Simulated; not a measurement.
A series of calculations on Hf$_{3}$N$_{2}$

### Relaxation

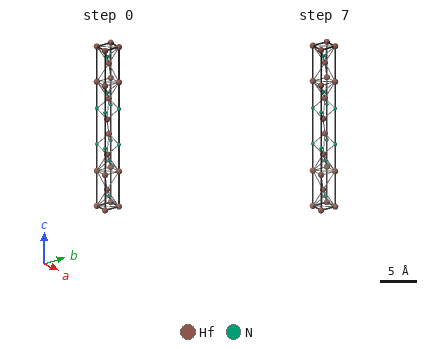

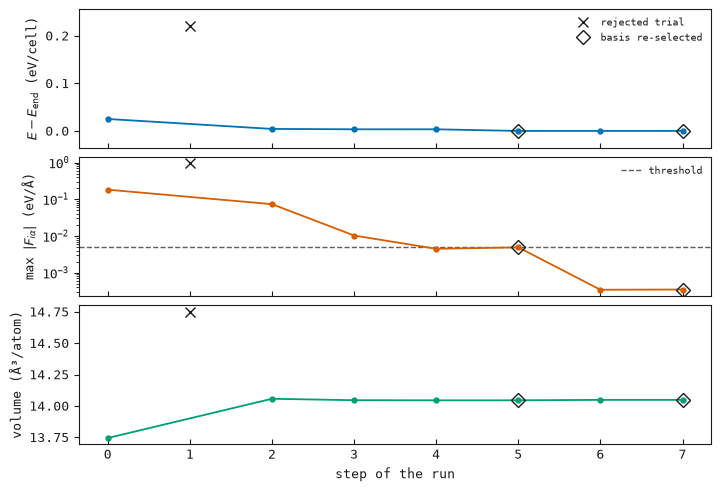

First and last geometry of a relaxation of a crystal of Hf$_{3}$N$_{2}$ (set up in R-3m), with the history of the run. Style: ball-and-stick. Shown: the conventional cell (3 times the calculation's cell), slightly off an axis. Lengths and directions refer to the drawn axes.

Computed with an electronic-structure code, DFT PBE, scalar-relativistic, plane waves, PAW. Settings: plane-wave cutoff 420 eV; k-point mesh 12 × 12 × 12; occupations gaussian; smearing width 0.1 eV; no spin polarisation; cell and atoms relaxed; force threshold 0.005 eV/Å; at most 80 steps.

Did the run converge, and what did it change?

It converged. Over 4 accepted moves (7 points after the start) the energy falls by 25.1 meV per cell of the calculation. The largest force component goes from 0.18 to 0.00035 eV/Å. The pressure goes from 4.98 to 0.00 GPa. The line search rejected the trial step at point 1 of the run, counted from 0. The SCF was repeated twice at an unchanged geometry on a basis and grid sized afresh for the cell, which shifted the energy by 3.5 meV per cell of the calculation at most. The largest moves relative to the cell, 0.010 Å, are those of N atoms. Largest moves by element: N 0.010 Å, Hf 0.003 Å. The volume changes by +2.2 %, with a = b 3.199 → 3.226 Å (+0.8 %), c 23.265 → 23.387 Å (+0.5 %). Some distances before and after: Hf–Hf 3.199 → 3.226 Å, Hf–Hf 3.115 → 3.140 Å, Hf–N 2.244 → 2.266 Å, Hf–N 2.287 → 2.296 Å. The space group stays R-3m (No. 166).

| step | E − E(0), meV/atom | largest force component, eV/Å | pressure, GPa | volume, Å³/atom | note |
| --- | --- | --- | --- | --- | --- |
| 0 | 0.00 | 0.1823 | 4.98 | 13.744 |  |
| 1 | 39.22 | 0.9498 | -7.04 | 14.751 | rejected |
| 2 | -4.18 | 0.0735 | -0.05 | 14.057 |  |
| 3 | -4.33 | 0.0103 | -0.02 | 14.045 |  |
| 4 | -4.34 | 0.0045 | 0.00 | 14.045 |  |
| 5 | -5.03 | 0.0049 | 0.05 | 14.045 | same geometry, new basis |
| 6 | -5.02 | 0.0003 | 0.00 | 14.048 |  |
| 7 | -5.03 | 0.0003 | 0.00 | 14.048 | same geometry, new basis |

### Relaxation

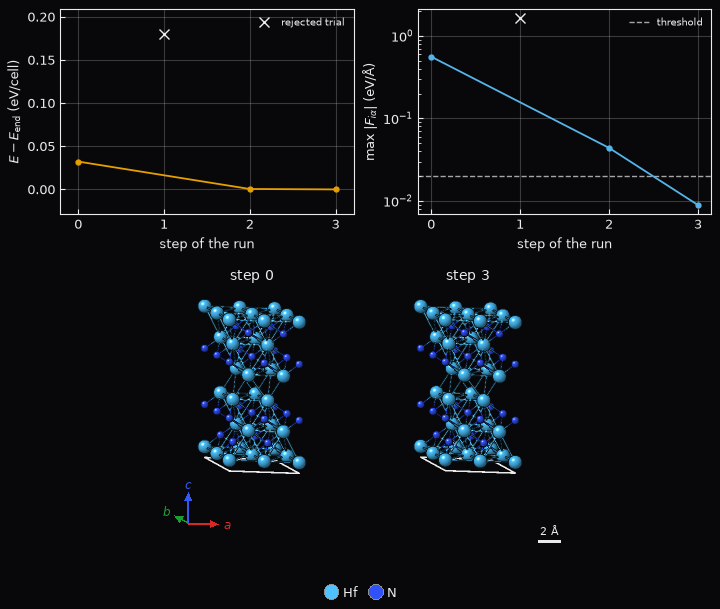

First and last geometry of a relaxation of a slab of composition Hf₃N₂ (cut from the R-3m phase), with the history of the run. The picture is a ball-and-stick view of the 2 × 2 repeat of the cell, outlined in the plane, without the vacuum, seen slightly off an axis.

Case: (0 0 1) slab, atoms relaxed. The slab is the (0 0 1) face of Hf3N2.

All numbers below come from DFT PBE, scalar-relativistic, plane waves, PAW.

Input
```yaml
crystal:
  lattice:
    - [3.2255298418, 0.0, 0.0]
    - [-1.6127649209, 2.7933907837, 0.0]
    - [0.0, 0.0, 28.0632658015]
  atoms:
    - { symbol: Hf, position: [0.0, 0.0, 0.267253286] }
    - { symbol: "N", position: [0.3333333333, 0.6666666667, 0.315125824] }
    - { symbol: Hf, position: [0.6666666667, 0.3333333333, 0.3611058833] }
    - { symbol: "N", position: [0.0, 0.0, 0.4070859426] }
    - { symbol: Hf, position: [0.3333333333, 0.6666666667, 0.4549584807] }
    - { symbol: Hf, position: [0.6666666667, 0.3333333333, 0.5450415193] }
    - { symbol: "N", position: [0.0, 0.0, 0.5929140574] }
    - { symbol: Hf, position: [0.3333333333, 0.6666666667, 0.6388941167] }
    - { symbol: "N", position: [0.6666666667, 0.3333333333, 0.684874176] }
    - { symbol: Hf, position: [0.0, 0.0, 0.732746714] }
basis:
  ecutwfc: 420
kpoints:
  mp_grid: { grid: [12, 12, 1] }
hamiltonian:
  xc: pbe
scf:
  occupations: { method: gaussian, width: 0.1 }
output:
  forces: true
  eigenvalues: true
  write_density: true
  write_potential: true
  elf: true
  volumetric_format: npy
relax:
  adjacent_minimum: "off"
  f_tol: 0.02
  max_steps: 60
efield:
  axis: 3
  dipole_correction: true
  ramp_width: 0.04
```

Command:
```bash
dft run input.yaml --threads 1 --pin off --max-ram 2560MiB --backend cpu --events-out ev --progress --plain --runs-dir out
```

What do the curves and the structures tell?

Answer. It converged. The largest moves relative to the layer's centre, 0.030 Å, are those of Hf1 and Hf10. Hf10 goes along the normal (−c). By element the largest moves are Hf 0.030 Å, N 0.007 Å. The cell doesn't change. Some distances before and after: Hf1–Hf3 3.226 → 3.181 Å, Hf3–Hf5 3.226 → 3.259 Å, Hf5–Hf6 3.140 → 3.116 Å, Hf1–N2 2.296 → 2.277 Å. After 2 accepted moves (3 points after the start) the energy has fallen by 32.3 meV per cell of the calculation. The largest force component goes from 0.56 to 0.0089 eV/Å. The line search rejected the trial step at point 1 of the run, counted from 0. Cost: 4.3 min on 1 thread of Intel(R) Xeon(R) Platinum 8259CL CPU @ 2.50GHz (Skylake/Cascade Lake) (shared host), peak memory 0.8 GiB.

```csv
step,"E − E(0), meV/atom","largest force component, eV/Å",note
0,0.00,0.5603,
1,14.82,1.6443,rejected
2,-3.18,0.0439,
3,-3.23,0.0089,
```

### A change

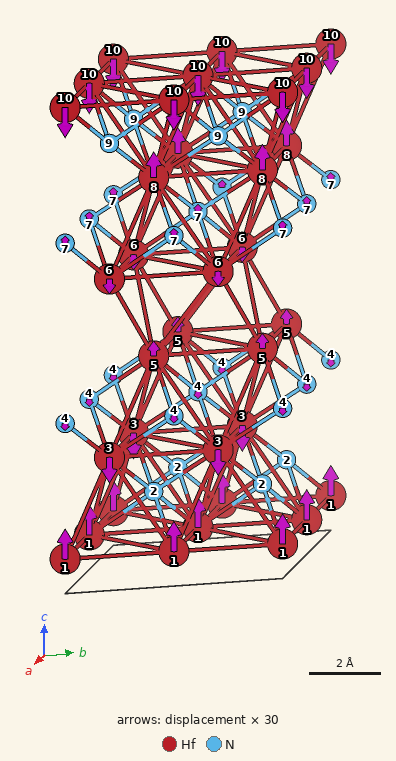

A (0 0 1) slab of Hf₃N₂ as cut from the relaxed bulk. The purple arrows show how the atoms are displaced, magnified 30 times. Style: ball-and-stick. Shown: the 2 × 2 repeat of the cell, outlined in the plane, without the vacuum, slightly off an axis.

Theory: DFT PBE, scalar-relativistic, plane waves, PAW. Settings: plane-wave cutoff 420 eV; occupations gaussian; smearing width 0.1 eV; no spin polarisation. The k-mesh is chosen for each cell (12×12×5, 12×12×1).

**Describe the change and its computed effect.**

The atoms of the slab are relaxed at the bulk's in-plane cell. The surface energy (mean of the two faces) falls from 2.42 to 2.39 J/m². The top spacing, between the Hf and N planes, goes from 1.34 to 1.31 Å (−2.4 %), the bottom one (Hf to N) from 1.34 to 1.31 Å (−2.4 %). The lattice vectors keep their values. The largest moves relative to the layer's centre, 0.030 Å, are those of Hf1 and Hf10. Hf10 goes along the normal (−c). By element the largest moves are Hf 0.030 Å, N 0.007 Å. Among the bonded contacts that change: Hf–Hf 3.226 → 3.181 to 3.259 Å, Hf–Hf 3.140 → 3.116 Å, Hf–N 2.296 → 2.277 to 2.309 Å, Hf–N 2.266 → 2.253 to 2.276 Å.
